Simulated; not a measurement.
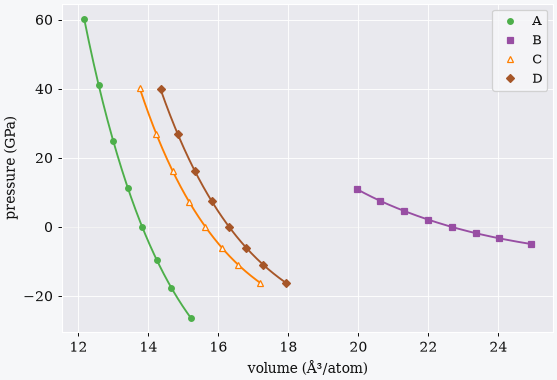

The picture above shows the pressure against volume, with one curve for each compound, for AgPt₃, ScIn₃, SnPt₃ and VIr₃ (all in space group Pm-3m (No. 221)). The labels are replaced by letters.

Method: third-order Birch-Murnaghan fit to density functional energies at scaled volumes of the given relaxed cell, shape and atoms relaxed at each volume (as far as symmetry leaves them free); energies count from the fitted minimum; plane waves with PAW datasets, Γ-centred k mesh. Level: r2SCAN, no spin polarisation.

- wave cutoff: 500 eV
- occupations: Gaussian
- smearing width: 0.1 eV

### Which letter stands for which compound?

A: VIr3; B: ScIn3; C: AgPt3; D: SnPt3.

Caveats: far from the equilibrium volume (VIr3).

Time and hardware: 32 of the runs behind this (inputs of 4 atoms) took 8.2 to 84 s of wall time each (median 19 s), on one thread of various Arm Neoverse and Intel Xeon processors. The hosts were shared, so the times are rough. The program was a development build.
